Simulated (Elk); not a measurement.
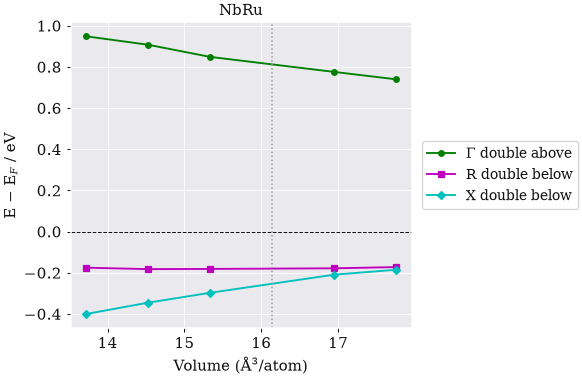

Levels at named k points against volume, from the Fermi level of each run. Each is named by its point, its degeneracy (spin aside) and its side of the Fermi level at the middle volume, where it is the nearest level on that side. One run is left out (dotted line).

System: CsCl-type NbRu, space group Pm-3m, 2 atoms in the cell. The cell is scaled at fixed shape and fractional positions; at the middle volume, cubic a = 3.184 Å. Method: PBEsol, all-electron APW+lo, no spin polarisation, no spin-orbit coupling, 8×8×8 k mesh, Fermi-Dirac smearing of 0.05 eV (Elk).

| volume | Γ double above (eV) | R double below (eV) | X double below (eV) |
| --- | --- | --- | --- |
| 13.72 Å³/atom | 0.95 | −0.17 | −0.40 |
| 14.53 Å³/atom | 0.91 | −0.18 | −0.34 |
| 15.33 Å³/atom | 0.85 | −0.18 | −0.30 |
| 16.95 Å³/atom | 0.78 | −0.18 | −0.21 |
| 17.75 Å³/atom | 0.74 | −0.17 | −0.18 |

> Estimate the levels at 16.14 Å³/atom.

Fits against the logarithm of the volume give +0.82 eV for Γ double above, −0.18 eV for R double below and −0.26 eV for X double below. The run gives +0.83, −0.18 and −0.25 eV; the largest miss is 0.01 eV.

The k mesh is thin for a metal, so its Fermi level is uncertain. With so many states at the Fermi level a magnetic or distorted state may lie lower. The Fermi level is that of this mesh and smearing.

Cost: 6 timed runs behind this (PBEsol band structure; inputs of 2 atoms) needed 15 to 19 s of wall time each (median 18 s), on 2 threads of Arm Neoverse V1 or Arm Neoverse V2. Launch command: `OMP_NUM_THREADS=2 elk`. The hosts were shared with other jobs, which can slow a run.
